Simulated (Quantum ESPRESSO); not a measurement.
# TiTeSe: workfunction calculation (part 1 of 3)

- system: TiTeSe (slab, 6 atoms in the cell)
- method: Kohn-Sham DFT of a periodic cell, PBEsol, GBRV 1.5 PBEsol, no spin polarisation (Quantum ESPRESSO 7.5)

The structure derives from a Materials Project entry.

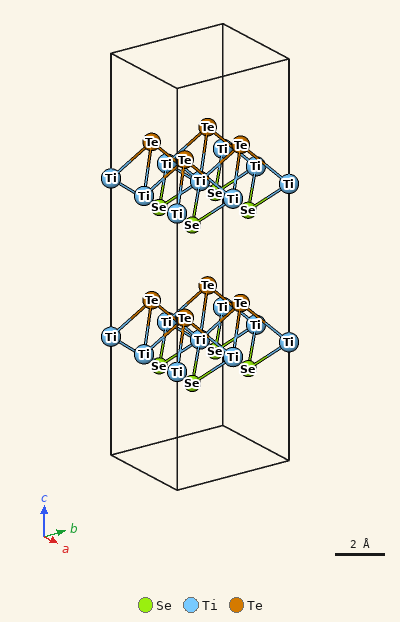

Figure 1. The input geometry (ball-and-stick view of the 2 × 2 repeat of the cell, with the vacuum cut short, seen slightly off an axis). An atom can appear more than once, as a periodic image. Near neighbours in the periodic cell (some may lie outside the picture): Se has 3 Ti at 2.54 Å; Ti has 3 Se at 2.54 Å and 3 Te at 2.79 Å; Te has 3 Ti at 2.79 Å.

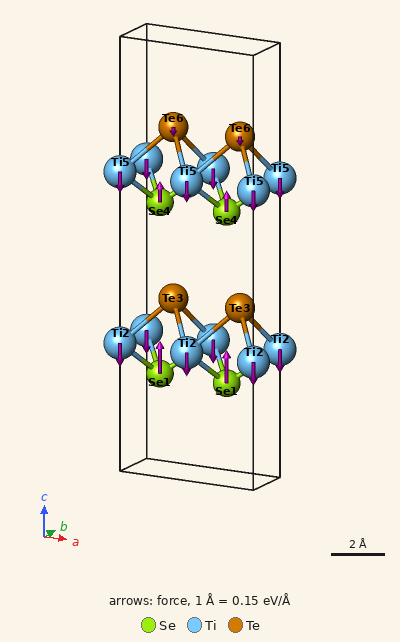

Figure 2. Forces on the atoms as pink arrows (ball-and-stick view of the 2 × 1 repeat of the cell, with the vacuum cut short, seen slightly off an axis; atoms are numbered from 1 in the order of the input); the smallest are left out. The largest act on Se1 (0.19 eV/Å); Ti2 (0.14 eV/Å); Se4 (0.12 eV/Å); Ti5 (0.12 eV/Å). The geometry is not a stationary point of this energy.

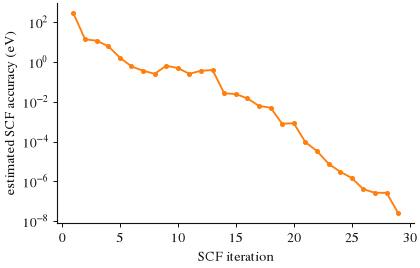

Figure 3. Convergence of the self-consistent field: estimated SCF accuracy against the iteration. The field takes 29 iterations in all.

The input that produced these results follows, with the program's output.

**Input file**
```
&CONTROL
  calculation = 'scf'
  prefix = 'pwscf'
  outdir = './tmp'
  pseudo_dir = './pseudo'
  tprnfor = .true.
  disk_io = 'low'
  tefield = .true.
  dipfield = .true.
/
&SYSTEM
  ibrav = 0
  celldm(1) = 8
  nat = 6
  ntyp = 3
  ecutwfc = 40
  ecutrho = 200
  nbnd = 33
  occupations = 'smearing'
  smearing = 'gaussian'
  degauss = 0.00734986
  edir = 3
  emaxpos = 0.9798
  eopreg = 0.0403
  eamp = 0
/
&ELECTRONS
  conv_thr = 6d-09
  electron_maxstep = 150
  mixing_beta = 0.3
  mixing_mode = 'local-TF'
  tqr = .true.
/
ATOMIC_SPECIES
Se    78.9710 se_pbesol_v1.uspp.F.UPF
Ti    47.8670 ti_pbesol_v1.4.uspp.F.UPF
Te   127.6000 te_pbesol_v1.uspp.F.UPF
CELL_PARAMETERS alat
  0.8704853108839  -0.0000000000000   0.0000000000000
 -0.4352426554503   0.7538623928515   0.0000000000000
  0.0000000000000   0.0000000000000   5.8659541046400
ATOMIC_POSITIONS crystal
Se     0.3333333300    0.6666666600    0.3020170650
Ti     0.0000000000    0.0000000000    0.3578826175
Te     0.6666666700    0.3333333400    0.4308085478
Se     0.3333333300    0.6666666600    0.5691914522
Ti     0.0000000000    0.0000000000    0.6250570048
Te     0.6666666700    0.3333333400    0.6979829350
K_POINTS automatic
8 8 1 0 0 0
```

**File pp_density.in**
```
&INPUTPP
  prefix = 'pwscf'
  outdir = './tmp'
  filplot = 'density.dat'
  plot_num = 0
/
&PLOT
  nfile = 1
  filepp(1) = 'density.dat'
  iflag = 3
  output_format = 6
  fileout = 'density.cube'
/
```

**File pp_potential.in**
```
&INPUTPP
  prefix = 'pwscf'
  outdir = './tmp'
  filplot = 'potential.dat'
  plot_num = 11
/
&PLOT
  nfile = 1
  filepp(1) = 'potential.dat'
  iflag = 3
  output_format = 6
  fileout = 'potential.cube'
/
```

Launched with:
```bash
OMP_NUM_THREADS=1 mpirun -n 2 pw.x -nk 2 -in pw.in > pw.out
OMP_NUM_THREADS=1 mpirun -n 1 pp.x -in pp_density.in > pp_density.out
OMP_NUM_THREADS=1 mpirun -n 1 pp.x -in pp_potential.in > pp_potential.out
```

**Log**
```
This program is part of the open-source Quantum ESPRESSO suite
     for quantum simulation of materials; please cite
         "P. Giannozzi et al., J. Phys.:Condens. Matter 21 395502 (2009);
         "P. Giannozzi et al., J. Phys.:Condens. Matter 29 465901 (2017);
         "P. Giannozzi et al., J. Chem. Phys. 152 154105 (2020);
          URL
     in publications or presentations arising from this work. More details at

     Presently no symmetry can be used with electric field

     K-points division:     npool     =       2
     Subspace diagonalization in iterative solution of the eigenvalue problem:
     a serial algorithm will be used

     G-vector sticks info
     --------------------
     sticks:   dense  smooth     PW     G-vecs:    dense   smooth      PW
     Sum         673     535    169                94255    67167   12383

     Using Slab Decomposition

     bravais-lattice index     =            0
     lattice parameter (alat)  =       8.0000  a.u.
     unit-cell volume          =    1970.8889 (a.u.)^3
     number of atoms/cell      =            6
     number of atomic types    =            3
     number of electrons       =        48.00
     number of Kohn-Sham states=           33
     kinetic-energy cutoff     =      40.0000  Ry
     charge density cutoff     =     200.0000  Ry
     scf convergence threshold =      6.0E-09
     mixing beta               =       0.3000
     number of iterations used =            8  local-TF  mixing
     Exchange-correlation= SLA  PW   PSX  PSC
                           (   1   4  10   8   0   0   0)

     celldm(1)=   8.000000  celldm(2)=   0.000000  celldm(3)=   0.000000
     celldm(4)=   0.000000  celldm(5)=   0.000000  celldm(6)=   0.000000

     crystal axes: (cart. coord. in units of alat)
               a(1) = (   0.870485  -0.000000   0.000000 )
               a(2) = (  -0.435243   0.753862   0.000000 )
               a(3) = (   0.000000   0.000000   5.865954 )

     reciprocal axes: (cart. coord. in units 2 pi/alat)
               b(1) = (  1.148784  0.663251 -0.000000 )
               b(2) = (  0.000000  1.326502 -0.000000 )
               b(3) = ( -0.000000 -0.000000  0.170475 )

     PseudoPot. # 1 for Se read from file:
     se_pbesol_v1.uspp.F.UPF
     Pseudo is Ultrasoft + core correction, Zval =  6.0
     Generated by new atomic code, or converted to UPF format
     Using radial grid of  877 points,  6 beta functions with:
                l(1) =   0
                l(2) =   0
                l(3) =   1
                l(4) =   1
                l(5) =   2
                l(6) =   2
     Q(r) pseudized with  8 coefficients,  rinner =    1.300   1.300   1.300
                                                       1.300   1.300

     PseudoPot. # 2 for Ti read from file:
     ti_pbesol_v1.4.uspp.F.UPF
     Pseudo is Ultrasoft + core correction, Zval = 12.0
     Generated by new atomic code, or converted to UPF format
     Using radial grid of  851 points,  6 beta functions with:
                l(1) =   0
                l(2) =   0
                l(3) =   1
                l(4) =   1
                l(5) =   2
                l(6) =   2
     Q(r) pseudized with  6 coefficients,  rinner =    1.000   1.000   1.000
                                                       1.000   1.000

     PseudoPot. # 3 for Te read from file:
     te_pbesol_v1.uspp.F.UPF
     Pseudo is Ultrasoft + core correction, Zval =  6.0
     Generated by new atomic code, or converted to UPF format
     Using radial grid of  891 points,  5 beta functions with:
                l(1) =   0
                l(2) =   0
                l(3) =   1
                l(4) =   1
                l(5) =   2
     Q(r) pseudized with  6 coefficients,  rinner =    1.800   1.800   1.800
                                                       1.800   1.800

     atomic species   valence    mass     pseudopotential
     Se                6.00    78.97100     Se( 1.00)
     Ti               12.00    47.86700     Ti( 1.00)
     Te                6.00   127.60000     Te( 1.00)

     No symmetry found

   Cartesian axes

     site n.     atom                  positions (alat units)
         1        Se     tau(   1) = (  -0.0000000   0.5025749   1.7716182  )
         2        Ti     tau(   2) = (   0.0000000   0.0000000   2.0993230  )
         3        Te     tau(   3) = (   0.4352427   0.2512875   2.5271032  )
         4        Se     tau(   4) = (  -0.0000000   0.5025749   3.3388509  )
         5        Ti     tau(   5) = (   0.0000000   0.0000000   3.6665557  )
         6        Te     tau(   6) = (   0.4352427   0.2512875   4.0943359  )

     number of k points=    34  Gaussian smearing, width (Ry)=  0.0073
                       cart. coord. in units 2pi/alat
        k(    1) = (   0.0000000   0.0000000   0.0000000), wk =   0.0312500
        k(    2) = (   0.0000000   0.1658128   0.0000000), wk =   0.0625000
        k(    3) = (   0.0000000   0.3316255   0.0000000), wk =   0.0625000
        k(    4) = (   0.0000000   0.4974383   0.0000000), wk =   0.0625000
        k(    5) = (   0.0000000  -0.6632510   0.0000000), wk =   0.0312500
        k(    6) = (   0.1435981   0.0829064   0.0000000), wk =   0.0625000
        k(    7) = (   0.1435981   0.2487191   0.0000000), wk =   0.0625000
        k(    8) = (   0.1435981   0.4145319   0.0000000), wk =   0.0625000
        k(    9) = (   0.1435981   0.5803446   0.0000000), wk =   0.0625000
        k(   10) = (   0.1435981  -0.5803446   0.0000000), wk =   0.0625000
        k(   11) = (   0.1435981  -0.4145319   0.0000000), wk =   0.0625000
        k(   12) = (   0.1435981  -0.2487191   0.0000000), wk =   0.0625000
        k(   13) = (   0.1435981  -0.0829064   0.0000000), wk =   0.0625000
        k(   14) = (   0.2871961   0.1658128   0.0000000), wk =   0.0625000
        k(   15) = (   0.2871961   0.3316255   0.0000000), wk =   0.0625000
        k(   16) = (   0.2871961   0.4974383   0.0000000), wk =   0.0625000
        k(   17) = (   0.2871961   0.6632510   0.0000000), wk =   0.0625000
        k(   18) = (   0.2871961  -0.4974383   0.0000000), wk =   0.0625000
        k(   19) = (   0.2871961  -0.3316255   0.0000000), wk =   0.0625000
        k(   20) = (   0.2871961  -0.1658128   0.0000000), wk =   0.0625000
        k(   21) = (   0.2871961   0.0000000   0.0000000), wk =   0.0625000
        k(   22) = (   0.4307942   0.2487191   0.0000000), wk =   0.0625000
        k(   23) = (   0.4307942   0.4145319   0.0000000), wk =   0.0625000
        k(   24) = (   0.4307942   0.5803446   0.0000000), wk =   0.0625000
        k(   25) = (   0.4307942   0.7461574   0.0000000), wk =   0.0625000
        k(   26) = (   0.4307942  -0.4145319   0.0000000), wk =   0.0625000
        k(   27) = (   0.4307942  -0.2487191   0.0000000), wk =   0.0625000
        k(   28) = (   0.4307942  -0.0829064   0.0000000), wk =   0.0625000
        k(   29) = (   0.4307942   0.0829064   0.0000000), wk =   0.0625000
        k(   30) = (  -0.5743922  -0.3316255   0.0000000), wk =   0.0312500
        k(   31) = (  -0.5743922  -0.1658128   0.0000000), wk =   0.0625000
        k(   32) = (  -0.5743922  -0.0000000   0.0000000), wk =   0.0625000
        k(   33) = (  -0.5743922   0.1658128   0.0000000), wk =   0.0625000
        k(   34) = (  -0.5743922  -0.9948765   0.0000000), wk =   0.0312500

     Dense  grid:    94255 G-vectors     FFT dimensions: (  32,  32, 216)

     Smooth grid:    67167 G-vectors     FFT dimensions: (  30,  30, 192)
     Real space treatment of Q(r)

     Check: negative core charge=   -0.000001

     Initializing real-space augmentation for DENSE grid
     Message from routine real_space_q:
     integrated real space q too different from target q
     Largest difference:   0.000665 for atom type # 2

     Initial potential from superposition of free atoms

     starting charge      45.9994, renormalised to      48.0000

     negative rho (up, down):  5.948E-03 0.000E+00

     Adding external electric field

     Computed dipole along edir(3) :
        Dipole               -0.4168 Ry au,         -1.0593 Debye
        Dipole field         -0.0027 Ry au,

        Potential amp.        0.2393 Ry
        Total length         45.0364 bohr

     Starting wfcs are   36 randomized atomic wfcs

     Self-consistent Calculation

     iteration #  1     ecut=    40.00 Ry     beta= 0.30
     Davidson diagonalization with overlap
     ethr =  1.00E-02,  avg # of iterations =  2.0

     negative rho (up, down):  3.949E-03 0.000E+00

     Adding external electric field

     Computed dipole along edir(3) :
        Dipole               -0.3883 Ry au,         -0.9869 Debye
        Dipole field         -0.0025 Ry au,

        Potential amp.        0.2230 Ry
        Total length         45.0364 bohr

     total energy              =    -378.12129482 Ry
     estimated scf accuracy    <      20.48231845 Ry

     iteration #  2     ecut=    40.00 Ry     beta= 0.30
     Davidson diagonalization with overlap
     ethr =  1.00E-02,  avg # of iterations =  1.0

     negative rho (up, down):  3.363E-03 0.000E+00

     Adding external electric field

     Computed dipole along edir(3) :
        Dipole               -0.3687 Ry au,         -0.9373 Debye
        Dipole field         -0.0024 Ry au,

        Potential amp.        0.2118 Ry
        Total length         45.0364 bohr

     total energy              =    -378.24091986 Ry
     estimated scf accuracy    <       1.02208450 Ry

     iteration #  3     ecut=    40.00 Ry     beta= 0.30
     Davidson diagonalization with overlap
     ethr =  2.13E-03,  avg # of iterations =  1.2

     negative rho (up, down):  2.631E-03 0.000E+00

     Adding external electric field

     Computed dipole along edir(3) :
        Dipole               -0.3094 Ry au,         -0.7864 Debye
        Dipole field         -0.0020 Ry au,

        Potential amp.        0.1777 Ry
        Total length         45.0364 bohr

     total energy              =    -378.13517959 Ry
     estimated scf accuracy    <       0.91667438 Ry

     iteration #  4     ecut=    40.00 Ry     beta= 0.30
     Davidson diagonalization with overlap
     ethr =  1.91E-03,  avg # of iterations =  1.2

     negative rho (up, down):  2.489E-03 0.000E+00

     Adding external electric field

     Computed dipole along edir(3) :
        Dipole               -0.2766 Ry au,         -0.7030 Debye
        Dipole field         -0.0018 Ry au,

        Potential amp.        0.1588 Ry
        Total length         45.0364 bohr

     total energy              =    -378.16211138 Ry
     estimated scf accuracy    <       0.46027982 Ry

     iteration #  5     ecut=    40.00 Ry     beta= 0.30
     Davidson diagonalization with overlap
     ethr =  9.59E-04,  avg # of iterations =  1.0

     negative rho (up, down):  2.482E-03 0.000E+00

     Adding external electric field

     Computed dipole along edir(3) :
        Dipole               -0.2603 Ry au,         -0.6615 Debye
        Dipole field         -0.0017 Ry au,

        Potential amp.        0.1495 Ry
        Total length         45.0364 bohr

     total energy              =    -378.16910532 Ry
     estimated scf accuracy    <       0.12260472 Ry

     iteration #  6     ecut=    40.00 Ry     beta= 0.30
     Davidson diagonalization with overlap
     ethr =  2.55E-04,  avg # of iterations =  2.2

     negative rho (up, down):  2.646E-03 0.000E+00

     Adding external electric field

     Computed dipole along edir(3) :
        Dipole               -0.2236 Ry au,         -0.5684 Debye
        Dipole field         -0.0014 Ry au,

        Potential amp.        0.1284 Ry
        Total length         45.0364 bohr

     total energy              =    -378.16909335 Ry
     estimated scf accuracy    <       0.04516248 Ry

     iteration #  7     ecut=    40.00 Ry     beta= 0.30
     Davidson diagonalization with overlap
     ethr =  9.41E-05,  avg # of iterations =  1.6

     negative rho (up, down):  2.690E-03 0.000E+00

     Adding external electric field

     Computed dipole along edir(3) :
        Dipole               -0.1297 Ry au,         -0.3296 Debye
        Dipole field         -0.0008 Ry au,

        Potential amp.        0.0745 Ry
        Total length         45.0364 bohr

     total energy              =    -378.16673316 Ry
     estimated scf accuracy    <       0.02720108 Ry

     iteration #  8     ecut=    40.00 Ry     beta= 0.30
     Davidson diagonalization with overlap
     ethr =  5.67E-05,  avg # of iterations =  2.5

     negative rho (up, down):  2.683E-03 0.000E+00

     Adding external electric field

     Computed dipole along edir(3) :
        Dipole               -0.0984 Ry au,         -0.2502 Debye
        Dipole field         -0.0006 Ry au,

        Potential amp.        0.0565 Ry
        Total length         45.0364 bohr

     total energy              =    -378.16886764 Ry
     estimated scf accuracy    <       0.01930798 Ry
```

The Quantum ESPRESSO run behind this took 1.8 min of wall time on 2 MPI ranks of AMD EPYC 9R45 (Zen 5). The host was shared with other jobs, which can slow a run.
